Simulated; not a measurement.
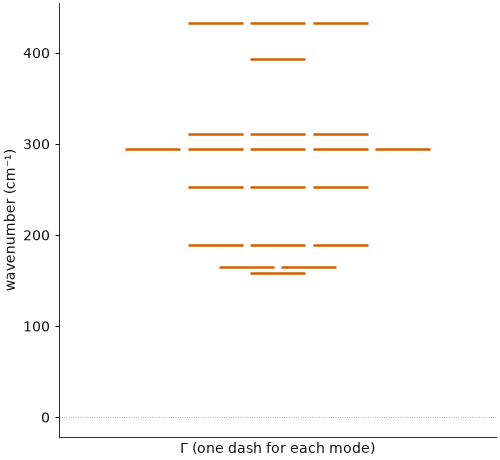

The plot gives the computed zone-centre optical phonon frequencies (the three acoustic modes are left out).

How it was computed, with an electronic-structure code: harmonic phonon frequencies at the zone centre with atoms at rest in the given cell, without the long-range term of polar modes, the three translations left out, imaginary frequencies are negative; plane waves with PAW datasets, Γ-centred k mesh. Level: PBE, no spin polarisation.

For which of these solids was it computed?
A. SiRu, P2_13 (No. 198), 13.3 Å³/atom
B. Sr₃SnO, Pm-3m (No. 221), 27.7 Å³/atom
C. ZrO₂, Pca2_1 (No. 29), 11.6 Å³/atom

A, SiRu: modes from 158.6 to 432.6 cm⁻¹. The others give: ZrO₂, modes from 116.6 to 697.2 cm⁻¹; Sr₃SnO, modes from 84.1 to 231.6 cm⁻¹.

For SiRu, limits of the calculation: a crossing between the sampled k points may be missed.

For Sr₃SnO, limits of the calculation: metal sensitive to the k mesh.

For ZrO₂, limits of the calculation: response not fully shown to be converged on the k mesh.

Timing: 3 timed runs behind this (PBE phonon) took 2.3 to 22 min of wall time each, on one thread of Intel Xeon 6975P-C (Granite Rapids) or Intel Xeon Platinum 8488C (Sapphire Rapids). The hosts were shared, and the program was a development build.
